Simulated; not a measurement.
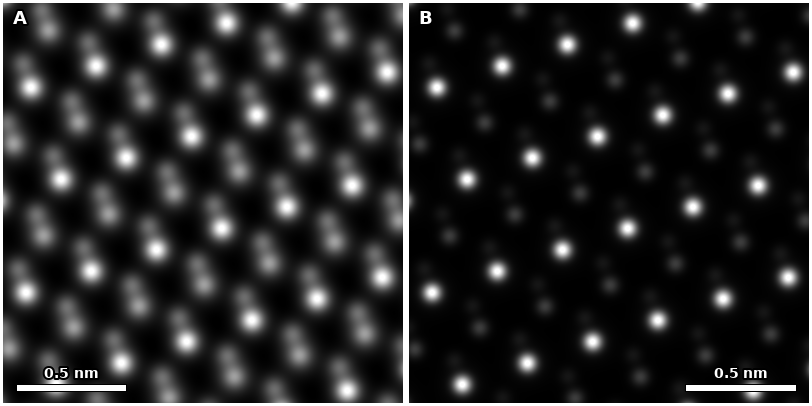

Two simulated images of the same area of AlGaN2 (P-4m2, No. 115) along [100], with a probe of 0.66 Å. One is incoherent Z contrast (Z^1.7 per atom), the other the projected potential of neutral atoms blurred by the probe (iDPC-like, thin sample). Brightness is counted from the darkest point of the image. Structure: coordinates from a relaxation with the program, DFT PBE, scalar-relativistic, plane waves, PAW.

Which panel is which, and how can one tell?

Answer. B is the Z-contrast image and A the potential image. The columns of 1 N per repeat reach about 9 % of the brightest peak (1 Ga) in B but about 42 % in A, mainly since the potential grows much more slowly with atomic number.

Timing: a run of the PBE cell relaxation behind this (4 atoms in its input) needed 29 s on one thread of Arm Neoverse V2. The host was shared, and the program was a development build.
